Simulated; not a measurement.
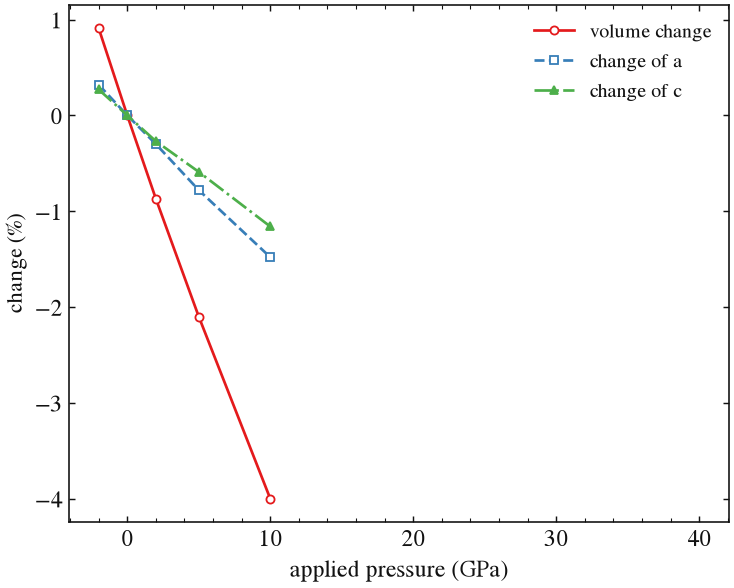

The figure shows the volume change, change of a and change of c against applied pressure for TaMo, space group Cmmm (No. 65).

Cell as given: a = 2.836 Å, b = 2.836 Å, c = 4.482 Å, α = 90.00°, β = 90.00°, γ = 110.44°; 2 atoms.

Computed with an electronic-structure code: volume, enthalpy and cell of a crystal along a series of hydrostatic pressures at zero temperature, keeping its symmetry; changes are against the given cell; the k mesh follows the cell and the gap; plane waves with PAW datasets, Γ-centred k mesh. Level: PBE, no spin polarisation.

wave cutoff 420 eV; occupations Gaussian; k mesh at zero pressure 16×16×10; smearing width at zero pressure 0.1 eV.

The change of b equals the change of a.

The points at applied pressure 20 GPa and 40 GPa are left out of the plot. What values does the calculation give there?

| applied pressure (GPa) | volume change (%) | change of a (%) | change of c (%) |
| --- | --- | --- | --- |
| 20 | −7.32 | −2.74 | −2.12 |
| 40 | −12.60 | −4.77 | −3.78 |

Time and hardware: 7 timed runs behind this (inputs of 2 atoms) took 42 to 60 s of wall time each (median 52 s), on one thread (processor not recorded). Of these: PBE cell relaxation, 52 s. The program was a development build.
